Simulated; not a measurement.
## Electronic structure of AlGaN₂ in real space

Input

```
crystal:
  lattice:
    - [3.095318624, 0.0, 0.0]
    - [0.0, 3.095318624, 0.0]
    - [0.0, 0.0, 4.3562282533]
  atoms:
    - { symbol: Al, position: [0.5, 0.5, 0.5] }
    - { symbol: Ga, position: [0.0, 0.0, 0.0] }
    - { symbol: "N", position: [0.5, 0.0, 0.7400513254] }
    - { symbol: "N", position: [0.0, 0.5, 0.2599486746] }
basis:
  ecutwfc: 420
kpoints:
  mp_grid: { grid: [8, 8, 6] }
hamiltonian:
  xc: lda
scf:
  occupations: { method: gaussian, width: 0.02 }
output:
  forces: true
  stress: true
  eigenvalues: true
  write_density: true
  write_potential: true
  elf: true
  volumetric_format: npy
relax:
  adjacent_minimum: "off"
  f_tol: 0.008
  max_steps: 50
  cell: { stress_tol: 0.08, p_target: 2.0 }
```

Command:

```sh
dft run input.yaml --threads 1 --pin off --max-ram 2560MiB --backend cpu --events-out ev --progress --plain --runs-dir out
```

Below, planes, directions and counts refer to the conventional cell (a = 3.11 Å, b = 3.11 Å, c = 4.37 Å, α = 90.00°, β = 90.00°, γ = 90.00°).

The fields are those of the run's last geometry, not of the input's.

Space group P-4m2; a cell that goes back to a database of computed crystals (as listed there, or changed since), not necessarily the ambient phase; computed pressure about 2 GPa in this cell.

All numbers below come from DFT LDA, scalar-relativistic, plane waves, PAW.

The density is the valence pseudo-density of a PAW calculation; it isn't the true density close to the nuclei.

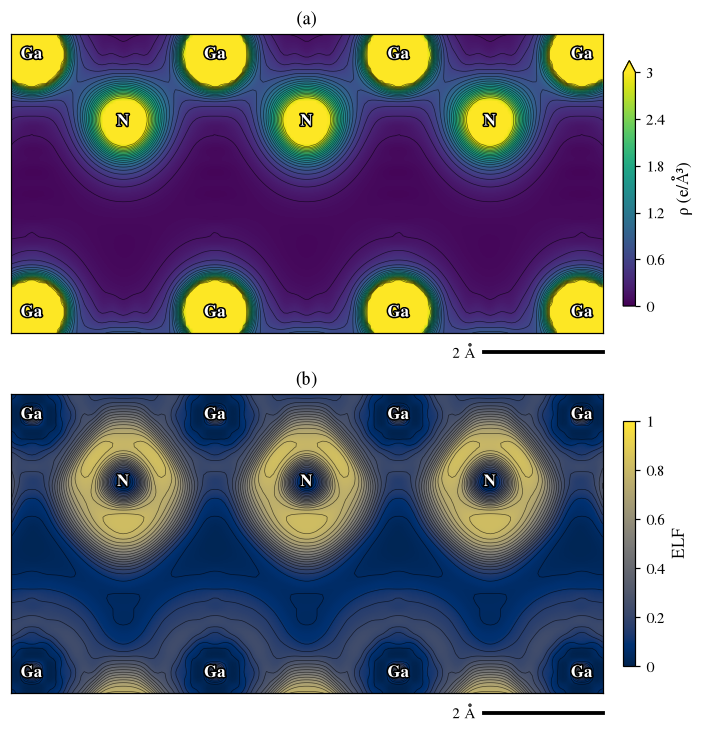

Figure 1. (a) valence charge density (pseudo); (b) ELF on the (010) plane of the conventional cell.

Question: Describe what can be read from this map.

Answer: Atoms in the plane: Ga and N.
Ga–N (1.92 Å): ρ at the midpoint is about 0.78 e/Å³; the ELF peaks at about 0.85 in the valence shell of N, 0.6 Å from its nucleus, and is about 0.45 at the midpoint.
Between the atoms the lowest density in this plane is 0.04 e/Å³.

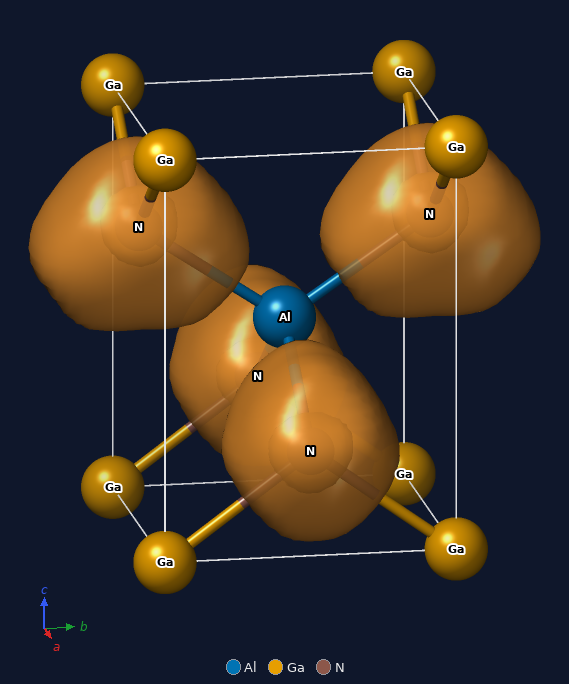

Figure 2. Isosurface of the ELF at 0.65 (orange), seen slightly off an axis. Only the valence region is drawn (cores and ρ < 0.01 e/Å³ removed). Sticks mark near contacts.

Question: Identify the bonds, lone pairs and shells in this picture.

Answer: At this value the surface marks out two regions on N in which the atom's valence shell and bonds are merged, counted in one cell of 4 atoms. Regions shared between cells count once.


Al–N (1.87 Å): the ELF peaks at about 0.90 between the atoms; a polar covalent bond.

Question: Does the calculation make it a metal, or give it a gap?

Answer: It is gapped, with a Kohn–Sham gap of 3.1 eV on the k-point mesh, an upper bound to the gap of this method.

The run behind this (4 atoms in its input) took 21 s (wall time) on one thread of Intel Xeon Platinum 8488C (Sapphire Rapids), with a peak memory of 0.4 GiB. The host was shared, so the time is rough. The program was a development build.
